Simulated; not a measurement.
# PdPt (R-3m): convergence with xc grid

Aim: find how far xc grid must go before the results for PdPt settle, at r2SCAN. This setting moves, with any that are tied to it; all else stays.

Everything below comes from runs of the program. Logs are shortened: lines on timing, memory, paths and dates and some standing lists are left out, and cuts for length are marked.

**1. The crystal as given**

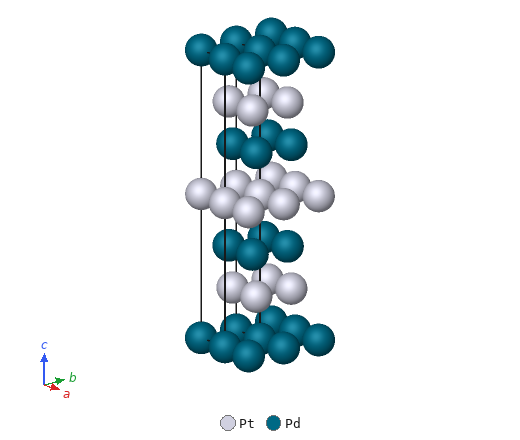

The structure, seen slightly off an axis (platinum light grey, palladium blue).

The cell comes from a database or a generator and needn't be the stable form of this composition.

**2. With xc grid 1**

Contents of input.yaml:

```yaml
crystal:
  lattice:
    - [1.3834012978, 0.7987071117, 4.5603668681]
    - [-1.3834012978, 0.7987071117, 4.5603668681]
    - [0.0, -1.5974142234, 4.5603668681]
  atoms:
    - { symbol: Pt, position: [0.5, 0.5, 0.5] }
    - { symbol: Pd, position: [0.0, 0.0, 0.0] }
hamiltonian:
  xc: r2scan
  pseudopotentials: { kind: nc, accuracy: stringent }
kpoints:
  mp_grid: { grid: [9, 9, 9] }
scf:
  occupations: { method: cold, width: 0.1 }
output:
  forces: true
  stress: true
  eigenvalues: true
basis:
  xc_grid: 1
```

Potentials or basis: PseudoDojo stringent (PBE files).

The run is started by

```sh
$ dft run input.yaml --threads 2 --pin off --max-ram 5632MiB --backend cpu --events-out ev --progress --plain --runs-dir out
```

The log of the run:

```text
Warning: The stringent table, which hamiltonian.pseudopotentials names, holds the potential of the library's standard table for Pt, Pd (one content_sha256, or a second file that the publisher made of the same generator input, which states another). The run takes no other species from the library, so that hamiltonian.pseudopotentials.accuracy: standard would change no potential of it. The deck needs no change, but a comparison with a run at hamiltonian.pseudopotentials.accuracy: standard does not test the potential of Pt, Pd. With hamiltonian.pseudopotentials.accuracy and source left out a run reads another potential of Pt, Pd, from this project's own files. To test it, run on another potential, such as that of hamiltonian.pseudopotentials: {kind: paw}
Warning: hamiltonian.xc reads the kinetic-energy density τ on the library's norm-conserving files, and those of Pt, Pd were made for PBE. This build holds files of Pt, Pd that were made for r²SCAN, which a deck under this functional can read where it names no table (hamiltonian.pseudopotentials.accuracy or source), types no xc_functional and has no exact exchange, max_exx_coeff or level of output.embedding that keeps them out. To compare such runs, type hamiltonian.pseudopotentials: {kind: paw, frozen_core: stored} on both or, where PAW refuses one, {kind: nc, accuracy: standard}
Warning: RAYON_NUM_THREADS=2 ignored (pool sized by the plan → 2); use --threads N
basis.fft_grid_basis auto: the FFT boxes are laid along the combinations [[1, 0, -1], [0, 1, -1], [0, 0, 1]] of the cell's own vectors, 2.767, 2.767 and 4.832 Å long. The dense box has 32×32×54 points. Along the cell's own vectors, as sized, it would have 54×54×54, 2.85 times as many. Of the 12 symmetry operations that the crystal satisfies within crystal.symmetry.tolerance (time reversal apart; of a slab, those that keep its plane) the dense box along the cell's own vectors carries 12, and the one as laid loses 8 of those. basis.fft_grid_basis: typed keeps the cell's own vectors: state it where this run's energies or levels are differenced outside the engine with another run's, or held beside a run that keeps those vectors.
Engine: dft, x86_64-unknown-linux-gnu
Pseudopotentials: kind: nc
Pseudopotential: Pt, nc, valence charge 18, recommended cutoff 1142.878222 eV (normal), Pt.nc.paw (PseudoDojo's, or run here from an input of PseudoDojo's; its table is named by hamiltonian.pseudopotentials.accuracy)
Pseudopotential: Pd, nc, valence charge 18, recommended cutoff 1115.666836 eV (normal), Pd.nc.paw (PseudoDojo's, or run here from an input of PseudoDojo's; its table is named by hamiltonian.pseudopotentials.accuracy)
Functional definition: r2SCAN
  parameter k0 = 0.174
  parameter k1 = 0.065
  parameter a1 = 4.9479
  exchange = r2scan_x(k0 = k0, k1 = k1, a1 = a1)
  correlation = r2scan_c
Crystal: 2 atoms, lattice volume = 30.233 Å³
Basis set: ecut = 1142.878222 eV, 2701 PW (Γ), FFT grids on a1−a3, a2−a3, a3
Bands: 22, of which v1, the nominal top of the filled ones, is band 18 counted from 1 (17 counted from 0)
Symmetry: 12 space group operations
Space group: R-3m (ITA 166), of the structure as read, at distance tolerance 3.1e-5 Å
k-points: 85 of 729
Non-local potential: Pt, projectors of the file, l = 0: 2, l = 1: 2, l = 2: 2, l = 3: 2
Non-local potential: Pd, projectors of the file, l = 0: 2, l = 1: 2, l = 2: 2
Initial density: superposition of atomic densities (chi_scale 0.1, normalization cell, long waves kept (reshape's long-wave potential 0.00 eV rms))
Initial wavefunctions: pseudopotential atomic-orbital guess
Functional: x = r2scan, c = r2scan; τ floored in thin density (d = 2e-4 eV/Å³)
SCF iter   1: F=—  HF=-7323.637938 eV  |F-HF|=—  |Δ(HF+E_count)|=         —  Δρ=1.41e-1  dr2=8.87e0  dr2_τ=5.70e0  ethr=3.10e-3  ⟨swp⟩=6.8  Hψ=9493  notcnv=0
preconditioner: auto → Kerker (q_TF=auto, 2.809 Å⁻¹)  [metal: Δε(μ)=0.016 eV  Ē_g=9.579 eV  σ=0.100 eV  W_gap=0.11  n_scr=16 (ndim 8)  ℏωp=30.2 eV  f_vac=0.000  D(μ)=3.26/eV (n_scr^D=36)]
SCF iter   2: F=—  HF=-7322.788356 eV  |F-HF|=—  |Δ(HF+E_count)|=   8.50e-1  S|Δr|=    0.00e0  Δρ=8.17e-2  dr2=2.04e0  dr2_τ=9.08e0  ethr=3.10e-3  ⟨swp⟩=4.0  Hψ=4619  notcnv=0  defer=7
SCF iter   3: F=—  HF=-7322.612375 eV  |F-HF|=—  |Δ(HF+E_count)|=   1.76e-1  S|Δr|=    0.00e0  Δρ=3.60e-2  dr2=2.19e-1  dr2_τ=7.16e-2  ethr=3.10e-3  ⟨swp⟩=2.7  Hψ=3117  notcnv=0  defer=8
SCF iter   4: F=—  HF=-7322.628969 eV  |F-HF|=—  |Δ(HF+E_count)|=   1.66e-2  S|Δr|=    0.00e0  Δρ=1.91e-2  dr2=1.90e-1  dr2_τ=1.11e-1  ethr=6.09e-4  ⟨swp⟩=3.2  Hψ=3685  notcnv=0  defer=8
SCF iter   5: F=—  HF=-7322.618893 eV  |F-HF|=—  |Δ(HF+E_count)|=   1.01e-2  S|Δr|=    0.00e0  Δρ=3.56e-3  dr2=2.71e-3  dr2_τ=3.71e-3  ethr=5.27e-4  ⟨swp⟩=1.5  Hψ=1992  notcnv=0  defer=8
SCF iter   6: F=—  HF=-7322.619708 eV  |F-HF|=—  |Δ(HF+E_count)|=   8.15e-4  S|Δr|=    0.00e0  Δρ=1.19e-3  dr2=2.02e-4  dr2_τ=4.14e-4  ethr=7.52e-6  ⟨swp⟩=3.1  Hψ=4359  notcnv=0
SCF iter   7: F=—  HF=-7322.620012 eV  |F-HF|=—  |Δ(HF+E_count)|=   3.04e-4  S|Δr|=    0.00e0  Δρ=4.43e-4  dr2=5.94e-5  dr2_τ=7.59e-5  ethr=5.60e-7  ⟨swp⟩=2.5  Hψ=3450  notcnv=0
SCF iter   8: F=—  HF=-7322.620022 eV  |F-HF|=—  |Δ(HF+E_count)|=   1.02e-5  S|Δr|=    0.00e0  Δρ=1.41e-4  dr2=3.30e-6  dr2_τ=1.05e-5  ethr=1.65e-7  ⟨swp⟩=2.0  Hψ=2707  notcnv=0
SCF iter   9: F=—  HF=-7322.620025 eV  |F-HF|=—  |Δ(HF+E_count)|=   3.28e-6  S|Δr|=    0.00e0  Δρ=5.68e-5  dr2=6.78e-7  dr2_τ=4.52e-7  ethr=9.16e-9  ⟨swp⟩=2.6  Hψ=3337  notcnv=0
SCF iter  10: F=-7322.620026 eV  HF=-7322.620026 eV  |F-HF|=1.98e-8  |Δ(HF+E_count)|=   2.90e-7  S|Δr|=    0.00e0  Δρ=9.96e-6  dr2=3.95e-8  dr2_τ=4.43e-8  ethr=2.78e-10  ⟨swp⟩=7.9  Hψ=11969  notcnv=0
SCF 1 converged in 10 iterations: F = -7322.620026 eV  dr2 = 3.95e-8
SCF converged after 10 iterations
Stability not checked: this state was not tested for a lower state beside it, because cold or Methfessel-Paxton smearing, or corrected tetrahedra, fill the levels in a way that the test cannot read (fill_not_monotonic; see scf.lower_state_search)
Free energy (F): -7322.620026 eV
Harris-Foulkes:  -7322.620026 eV  (|F-HF|=1.98e-8)
Internal energy: -7322.624880 eV  (E = F + TS)
E sigma→0 (E₀):  -7322.621644 eV
Entropy (-TS):   0.004854 eV (2.427 meV/atom)
Fermi energy:    20.960149 eV
--- Per-component energies (eV) ---
  E_band       = -317.953410
  E_kinetic    = 2267.556566
  E_local      = -4338.491045  (includes V_loc(G=0)·N_el)
  E_nonlocal   = 257.595488
  E_hartree    = 1248.883253
  E_xc         = -1308.389656
  E_vxc        = -1068.498190  (∫ρ·V_xc dr)
  E_vtau       = 66.117997  (kinetic-family band-sum trace: ∫τ·v_τ [+ j·A + Jᵃ·Aᵃ] dr)
  E_ewald      = -5449.779487
  E_smearing   = 0.004854  (= −TS)
  E_closure    = 0.000000  (closes the sum)
  Σ components = -7322.620026   (vs F -7322.620026, Δ=0.00e0)
--- Forces (eV/Å), atoms counted from 1 ---
  atom   1  Pt     0.00000000     0.00000000    -0.00000000
  atom   2  Pd    -0.00000000     0.00000000     0.00000000
  max |Σ_I F_I| component: 5.13e-29 eV/Å
--- Stress (GPa, compression-positive) ---
       -3.160981       0.000000       0.000000
       -0.000000      -3.160981      -0.000000
       -0.000000      -0.000000      -3.580615
  P = ⅓ Tr σ = -3.3009 GPa (-33.009 kbar)
--- Band table (eV; the first three rows and the last of 85) ---
  k-point 0: bands = ["-79.9973", "-66.0805", "-33.1160", "-32.9844", "-32.9844", "-30.7571", "-30.5276", "-30.5276", "11.8599", "14.8082", "17.3633", "17.3633", "17.6694", "17.9281", "17.9281", "19.5329", "19.5329", "20.9639", "20.9639", "21.4159", "27.6713", "36.9647"]
  k-point 1: bands = ["-79.9943", "-66.0764", "-33.1081", "-33.0308", "-32.9957", "-30.7550", "-30.5637", "-30.5365", "12.3259", "15.1366", "17.1208", "17.6613", "17.6667", "17.8702", "18.1167", "19.3124", "19.3475", "19.5897", "20.8352", "23.3904", "27.7347", "37.5024"]
  k-point 2: bands = ["-79.9870", "-66.0661", "-33.1472", "-33.0881", "-33.0244", "-30.7496", "-30.6544", "-30.5589", "13.5478", "15.8448", "16.7473", "17.0953", "18.0075", "18.2564", "18.3114", "18.6687", "19.0867", "19.8682", "20.5316", "25.3056", "28.4725", "35.3004"]
  k-point 84: bands = ["-79.9943", "-66.0765", "-33.0932", "-33.0312", "-32.9955", "-30.7736", "-30.5632", "-30.5368", "13.3466", "15.5923", "16.8962", "17.0965", "17.7368", "17.9693", "18.2674", "18.5770", "19.2474", "19.5563", "20.1370", "20.6087", "35.0784", "36.1136"]
```

Run time: 6.1 s. Hardware: 2 threads of Intel Xeon 6975P-C (Granite Rapids), shared host; peak memory 0.48 GiB.

Results:

| Item | Value |
| --- | --- |
| Free energy | -7322.6200 eV |
| Pressure | -3.3 GPa |
| Band gap on the k mesh | none (metal or under the smearing width) |

**3. With xc grid 2**

input.yaml, as its differences from that of step 2:

```diff
@@ -20,2 +20,2 @@
 basis:
-  xc_grid: 1
+  xc_grid: 2
```

Potentials or basis: PseudoDojo stringent (PBE files).

The run is started by

```sh
$ dft run input.yaml --threads 2 --pin off --max-ram 5632MiB --backend cpu --events-out ev --progress --plain --runs-dir out
```

Wall time 6.1 s (2 threads of Intel Xeon 6975P-C (Granite Rapids), shared host); peak memory 0.5 GiB.

Results:

```yaml
Free_energy: -7322.6200 eV
Pressure: -3.3 GPa
Band_gap_on_the_k_mesh: none (metal or under the smearing width)
```

**4. With xc grid 3**

input.yaml, as its differences from that of step 3:

```diff
@@ -20,2 +20,2 @@
 basis:
-  xc_grid: 2
+  xc_grid: 3
```

The run is started by

```sh
$ dft run input.yaml --threads 2 --pin off --max-ram 5632MiB --backend cpu --events-out ev --progress --plain --runs-dir out
```

It took 6.2 s on 2 threads of Intel Xeon 6975P-C (Granite Rapids), shared host; peak memory 0.54 GiB.

The run converged. Its results:

```
Free energy            : -7322.6200 eV
Pressure               : -3.3 GPa
Band gap on the k mesh : none (metal or under the smearing width)
```

**5. With xc grid 4**

input.yaml, as its differences from that of step 4:

```diff
@@ -20,2 +20,2 @@
 basis:
-  xc_grid: 3
+  xc_grid: 4
```

The run is started by

```sh
$ dft run input.yaml --threads 2 --pin off --max-ram 5632MiB --backend cpu --events-out ev --progress --plain --runs-dir out
```

Run time: 6.4 s. Hardware: 2 threads of Intel Xeon 6975P-C (Granite Rapids), shared host; peak memory 0.64 GiB.

Results (log left out):

| Property | Result |
| --- | --- |
| Free energy | -7322.6200 eV |
| Pressure | -3.3 GPa |
| Band gap on the k mesh | none (metal or under the smearing width) |

**6. With xc grid 5**

input.yaml, as its differences from that of step 5:

```diff
@@ -20,2 +20,2 @@
 basis:
-  xc_grid: 4
+  xc_grid: 5
```

Potentials or basis: PseudoDojo stringent (PBE files).

The run is started by

```sh
$ dft run input.yaml --threads 2 --pin off --max-ram 5632MiB --backend cpu --events-out ev --progress --plain --runs-dir out
```

Wall time 6.8 s (2 threads of Intel Xeon 6975P-C (Granite Rapids), shared host); peak memory 0.78 GiB.

The run converged. Its results:

```yaml
Free_energy: -7322.6200 eV
Pressure: -3.3 GPa
Band_gap_on_the_k_mesh: none (metal or under the smearing width)
```

**7. The series at a glance**

```tsv
xc grid	energy less the tightest run, at zero smearing (meV/atom)	SCF cycles	CPU time (s)	peak memory (GiB)
1	0.01	10	12	0.48
2	0.00	10	12	0.5
3	0.00	10	12	0.54
4	0.00	10	13	0.64
5	0.00	10	13	0.78
```

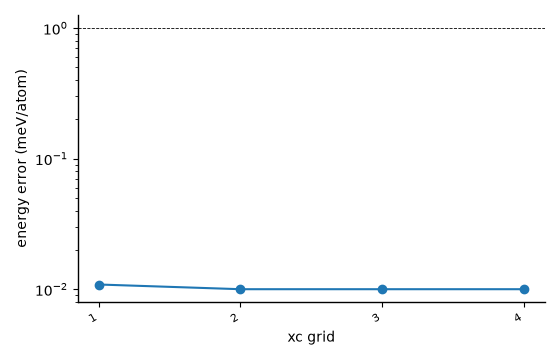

Size of the energy error against the tightest run, which is left out; errors under 0.01 meV/atom are drawn at 0.01, and the dashed line marks 1 meV/atom.

Against the tightest run, the energy stays within 1 meV/atom from 1 on. The tightest run that finished is the yardstick and may itself not be fully converged.

Caveats: the meta-GGA runs on potentials made for a GGA; the potentials were made for another functional, which shifts forces and pressure.
